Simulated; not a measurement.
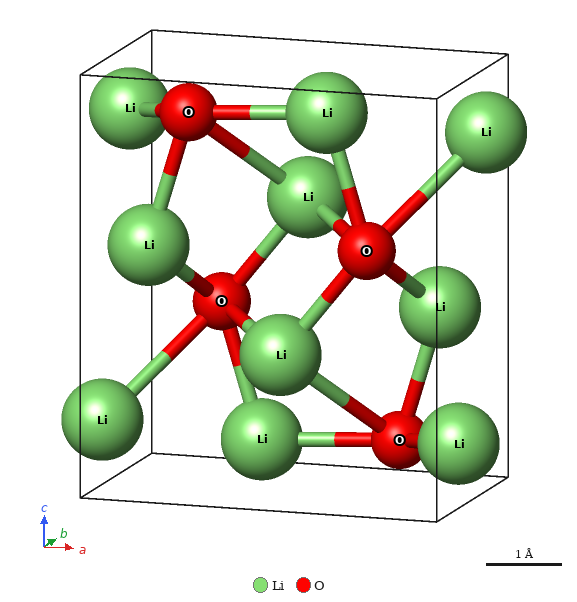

Drawn in the ball-and-stick manner and seen slightly off an axis. The wireframe shows the conventional unit cell.

**Count the atoms and give the formula.**

Li₂O. The cell holds 8 Li, 4 O, counting shared atoms by their share.

**Which of the Bravais lattices applies?**

Primitive orthorhombic.

**State the space group and its number.**

Pnma (No. 62), with Li on 4c, Li on 4c and O on 4c.

The model was built from a structure listed in the Materials Project. Earlier steps of the study may have refined or changed the cell and positions. A calculation with the program used it as input.

Timing: the run behind this (12 atoms in its input) took 17 s of wall time on one thread of Arm Neoverse V2. The host was shared, and the program was a development build.
